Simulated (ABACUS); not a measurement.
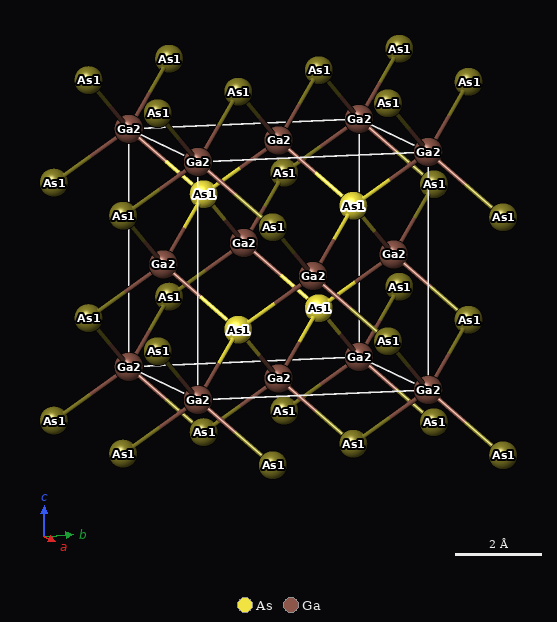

Figure 1. The structure as given in the input (ball-and-stick view of the cell 4 times as large as that of the calculation, set on its symmetry axes, seen slightly off an axis; neighbours outside the cell are drawn fainter; atoms are numbered from 1 in the order of the input).

## Electronic-structure run, with input and output: GaAs (part 1 of 2)

- system: GaAs (2 atoms in the cell)
- method: Kohn-Sham DFT of a periodic cell, MS2, SG15 ONCV 1.2 PBE, no spin polarisation (ABACUS 3.10.1)

The structure derives from an entry of the Crystallography Open Database.

Input file
```
INPUT_PARAMETERS
suffix              GaAs
calculation         scf
basis_type          pw
pseudo_dir          ./
latname             fcc
symmetry            1
dft_functional      MGGA_X_MS2+GGA_C_REGTPSS
ecutwfc             97
pseudo_rcut         10
nspin               1
nbands              19
ks_solver           dav
smearing_method     fd
smearing_sigma      0.00367493
scf_thr             1e-08
scf_nmax            100
mixing_type         broyden
mixing_beta         0.7
cal_force           1
cal_stress          1
mixing_tau          1
out_chg             1
out_pot             2
out_elf             1
```

File STRU
```
ATOMIC_SPECIES
As 74.9216 As_ONCV_PBE-1.2.upf
Ga 69.7230 Ga_ONCV_PBE-1.2.upf

LATTICE_CONSTANT
10.6839445908

ATOMIC_POSITIONS
Direct

As
0.0
1
0.2500000000 0.2500000000 0.2500000000 1 1 1

Ga
0.0
1
0.0000000000 0.0000000000 0.0000000000 1 1 1
```

File KPT
```
K_POINTS
0
Gamma
5 5 5 0 0 0
```

Launch command:
```bash
OMP_NUM_THREADS=1 mpirun -np 4 abacus > log
```

Output
```
ABACUS v3.10.1

               Atomic-orbital Based Ab-initio Computation at UStc

 ------------------------------------------------------------------------------------

 READING GENERAL INFORMATION
                           global_out_dir = OUT.GaAs/
                           global_in_card = INPUT
                               pseudo_dir = ./
                              orbital_dir =
                                    DSIZE = 4
                                    GSIZE = 1

 READING UNITCELL INFORMATION
                                    ntype = 2
                  lattice constant (Bohr) = 10.6839
              lattice constant (Angstrom) = 5.6537

 READING ATOM TYPE 1
                               atom label = As
                      L=0, number of zeta = 1
                      L=1, number of zeta = 1
                      L=2, number of zeta = 1
             number of atom for this type = 1

 READING ATOM TYPE 2
                               atom label = Ga
                      L=0, number of zeta = 1
                      L=1, number of zeta = 1
                      L=2, number of zeta = 1
             number of atom for this type = 1

                        TOTAL ATOM NUMBER = 2
DIRECT COORDINATES
    atom                   x                   y                   z     mag                  vx                  vy                  vz
taud_As1            0.2500000000        0.2500000000        0.2500000000  0.0000        0.0000000000        0.0000000000        0.0000000000
taud_Ga1            0.0000000000        0.0000000000        0.0000000000  0.0000        0.0000000000        0.0000000000        0.0000000000

                          Volume (Bohr^3) = 304.884
                             Volume (A^3) = 45.1791

 Lattice vectors: (Cartesian coordinate: in unit of a_0)
                 -0.5                  +0                +0.5
                   +0                +0.5                +0.5
                 -0.5                +0.5                  +0
 Reciprocal vectors: (Cartesian coordinate: in unit of 2 pi/a_0)
                   -1                  -1                  +1
                   +1                  +1                  +1
                   -1                  +1                  -1
 The esolver type has been set to : ksdft_pw

                PAO radial cut off (Bohr) = 10

 Read in pseudopotential file is As_ONCV_PBE-1.2.upf
                     pseudopotential type = NC
          exchange-correlation functional = PBE
                 nonlocal core correction = 0
                        valence electrons = 5
                                     lmax = 2
                           number of zeta = 0
                     number of projectors = 6
                           L of projector = 0
                           L of projector = 0
                           L of projector = 1
                           L of projector = 1
                           L of projector = 2
                           L of projector = 2
 XC functional updated to : MGGA_X_MS2+GGA_C_REGTPSS
          exchange-correlation functional = MGGA_X_MS2+GGA_C_REGTPSS
                PAO radial cut off (Bohr) = 10

 Read in pseudopotential file is Ga_ONCV_PBE-1.2.upf
                     pseudopotential type = NC
          exchange-correlation functional = PBE
                 nonlocal core correction = 0
                        valence electrons = 13
                                     lmax = 2
                           number of zeta = 0
                     number of projectors = 6
                           L of projector = 0
                           L of projector = 0
                           L of projector = 1
                           L of projector = 1
                           L of projector = 2
                           L of projector = 2
 XC functional updated to : MGGA_X_MS2+GGA_C_REGTPSS
          exchange-correlation functional = MGGA_X_MS2+GGA_C_REGTPSS
     initial pseudo atomic orbital number = 0

 SETUP THE ELECTRONS NUMBER
            electron number of element As = 5
      total electron number of element As = 5
            electron number of element Ga = 13
      total electron number of element Ga = 13
            AUTOSET number of electrons:  = 18
                           occupied bands = 9
                                   NBANDS = 19
                                   NLOCAL = 18

%%%%%%%%%%%%%%%%%%%%%%%%%%%%%%%%%%%%%%%%%%%%%%%%%%%%%%%%%%%%%%%%%%%%%%%%%%%%%%%%%%%%%%%%%%%%%%%%%%%%%%%%%%
 Warning: the number of valence electrons in pseudopotential > 3 for Ga: [Ar] 3d10 4s2 4p1
 Pseudopotentials with additional electrons can yield (more) accurate outcomes, but may be less efficient.
 If you're confident that your chosen pseudopotential is appropriate, you can safely ignore this warning.
%%%%%%%%%%%%%%%%%%%%%%%%%%%%%%%%%%%%%%%%%%%%%%%%%%%%%%%%%%%%%%%%%%%%%%%%%%%%%%%%%%%%%%%%%%%%%%%%%%%%%%%%%%

 SETUP THE PLANE WAVE BASIS
 energy cutoff for charge/potential (unit:Ry) = 388
            fft grid for charge/potential = [ 48, 48, 48 ]
                        fft grid division = [ 1, 1, 1 ]
        big fft grid for charge/potential = [ 48, 48, 48 ]
                                     nbxx = 27648
                                     nrxx = 27648

 SETUP PLANE WAVES FOR CHARGE/POTENTIAL
                    number of plane waves = 39237
                         number of sticks = 1519

 PARALLEL PW FOR CHARGE/POTENTIAL
     PROC   COLUMNS(POT)             PW
        1            380           9811
        2            380           9810
        3            379           9808
        4            380           9808
 --------------- sum -------------------
        4           1519          39237
                            number of |g| = 376
                                  max |g| = 1120
                                  min |g| = 0

----------- Double Check Mixing Parameters Begin ------------
mixing_type: broyden
mixing_beta: 0.7
mixing_gg0: 1
mixing_gg0_min: 0.1
mixing_ndim: 8
----------- Double Check Mixing Parameters End ------------

 LATTICE VECTORS: (CARTESIAN COORDINATE: IN UNIT OF A0)
                 -0.5                  +0                +0.5
                   +0                +0.5                +0.5
                 -0.5                +0.5                  +0
                       right hand lattice = 1
                                   NORM_A = 0.707107
                                   NORM_B = 0.707107
                                   NORM_C = 0.707107
                           ALPHA (DEGREE) = 60
                           BETA  (DEGREE) = 60
                           GAMMA (DEGREE) = 60

 The lattice vectors have been changed (STRU_SIMPLE.cif)

(for optimal symmetric configuration:)
                             BRAVAIS TYPE = 3
                     BRAVAIS LATTICE NAME = 03. Cubic F (face-centered)
                                    ibrav = 3
                                    IBRAV = 3
                                  BRAVAIS = FACE CENTERED CUBIC
                       LATTICE CONSTANT A = 1
Original cell was already a primitive cell.
                        ROTATION MATRICES = 48
              PURE POINT GROUP OPERATIONS = 24
                   SPACE GROUP OPERATIONS = 24
                                       C2 = 3
                                       C3 = 8
                                       C4 = 0
                                       C6 = 0
                                       S1 = 6
                                       S3 = 0
                                       S4 = 6
                                       S6 = 0
                              POINT GROUP = T_d
                                       C2 = 3
                                       C3 = 8
                                       C4 = 0
                                       C6 = 0
                                       S1 = 6
                                       S3 = 0
                                       S4 = 6
                                       S6 = 0
               POINT GROUP IN SPACE GROUP = T_d

 SETUP K-POINTS
                                    nspin = 1
                   Input type of k points = Monkhorst-Pack(Gamma)
                                   nkstot = 125
                       right hand lattice = 1
(for reciprocal lattice: )
                             BRAVAIS TYPE = 2
                     BRAVAIS LATTICE NAME = 02. Cubic I (body-centered)
                                    ibrav = 2
                       right hand lattice = 1
(for k-lattice: )
                             BRAVAIS TYPE = 2
                     BRAVAIS LATTICE NAME = 02. Cubic I (body-centered)
                                    ibrav = 2
                       right hand lattice = 1
                        ROTATION MATRICES = 48
                               nkstot_ibz = 10
K-POINTS REDUCTION ACCORDING TO SYMMETRY
     IBZ    DIRECT_X    DIRECT_Y    DIRECT_Z  WEIGHT  ibz2bz
       1  0.00000000  0.00000000  0.00000000  0.0080       0
       2  0.20000000  0.20000000  0.20000000  0.0640       1
       3  0.40000000  0.40000000  0.40000000  0.0640       2
       4  0.20000000  0.20000000  0.00000000  0.0480       6
       5  0.40000000  0.40000000  0.20000000  0.1920       7
       6 -0.40000000  0.40000000  0.40000000  0.1920       8
       7  0.40000000  0.20000000  0.20000000  0.0960       9
       8  0.40000000  0.40000000  0.00000000  0.0480      12
       9 -0.20000000  0.40000000  0.40000000  0.0960      13
      10 -0.40000000  0.40000000  0.20000000  0.1920      38

                               nkstot now = 10
[... K-POINTS DIRECT COORDINATES: 10 rows ...]

           k-point number in this process = 10
       minimum distributed K point number = 10
[... stars of the k points ...]

[... K-POINTS CARTESIAN COORDINATES: 10 rows ...]

[... K-POINTS DIRECT COORDINATES: 10 rows ...]

 SETUP PLANE WAVES FOR WAVE FUNCTIONS
     energy cutoff for wavefunc (unit:Ry) = 97
              fft grid for wave functions = [ 48, 48, 48 ]
                    number of plane waves = 6183
                         number of sticks = 439

 PARALLEL PW FOR WAVE FUNCTIONS
     PROC   COLUMNS(POT)             PW
        1            110           1546
        2            109           1546
        3            110           1545
        4            110           1546
 --------------- sum -------------------
        4            439           6183

 SETUP NONLOCAL PSEUDOPOTENTIALS IN PLANE WAVE BASIS
 As non-local projectors:
 projector 1 L=0
 projector 2 L=0
 projector 3 L=1
 projector 4 L=1
 projector 5 L=2
 projector 6 L=2
 Ga non-local projectors:
 projector 1 L=0
 projector 2 L=0
 projector 3 L=1
 projector 4 L=1
 projector 5 L=2
 projector 6 L=2
      TOTAL NUMBER OF NONLOCAL PROJECTORS = 36

 Init Non-Local PseudoPotential table :
 Init Non-Local-Pseudopotential done.

                                     npwx = 1239

 -------------------------------------------
 SELF-CONSISTENT
 -------------------------------------------
                                 init_chg = atomic

 PW ALGORITHM --------------- ION=   1  ELEC=   1--------------------------------
 Notice: Threshold on eigenvalues was too large.
 hsover_error=0.18 > DRHO=0.0927235
 Origin diag ethr = 0.01
 New diag ethr = 0.000515131

 Density error is 0.0905885150684
                          Error Threshold = 0.000515130782427
----------------------------------------------------------
     Energy           Rydberg                 eV
----------------------------------------------------------
 E_KohnSham     -141.8066262606      -1929.3781313009
 E_Harris       -142.9887352843      -1945.4615496807
 E_Fermi        0.7204667229         9.8024526509
----------------------------------------------------------

 PW ALGORITHM --------------- ION=   1  ELEC=   2--------------------------------

 Density error is 0.0156012141761
                          Error Threshold = 0.000503269528158
----------------------------------------------------------
     Energy           Rydberg                 eV
----------------------------------------------------------
 E_KohnSham     -142.0604691770      -1932.8318413605
 E_Harris       -141.0550389237      -1919.1522609746
 E_Fermi        0.6842797339         9.3101034074
----------------------------------------------------------

 PW ALGORITHM --------------- ION=   1  ELEC=   3--------------------------------

 Density error is 0.00502825632351
                          Error Threshold = 8.66734120896e-05
----------------------------------------------------------
     Energy           Rydberg                 eV
```
